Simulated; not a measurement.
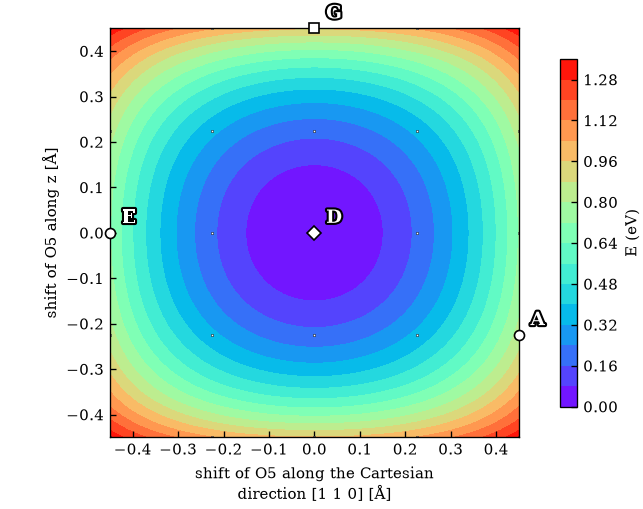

Li₃ClO (Pm-3m, No. 221; 5 atoms in the cell). 
- Atom O5 is moved over a plane while all other atoms and the cell stay fixed (its periodic images move with it) (x, y and z along the cube axes).
- First axis: shift of O5 along the Cartesian direction [1 1 0]. Second axis: shift of O5 along z.
- The grid has 5 × 5 points; 9 points were computed and 16 follow by symmetry.
- Points are written as (first, second).
- Energies are in eV per cell, from the lowest grid point.
- The reference cell is the one listed in the database, not relaxed at this level.
- The calculation used DFT PBEsol, scalar-relativistic, plane waves, PAW. Settings: cutoff 420 eV, k-mesh 6×6×6, gaussian smearing 0.05 eV, no spin polarisation.

The picture shows filled contours, dots at the grid points, lettered points. Between grid points the surface is interpolated.

Question: Is G the lowest point of the computed grid?

Answer: No. G lies 0.96 eV above the lowest grid point, which is at (0.000 Å, 0.000 Å).

Question: Rank the lettered points by energy, lowest first.

Answer: D (0.00 eV), E (0.72 eV), A (0.84 eV), G (0.96 eV).
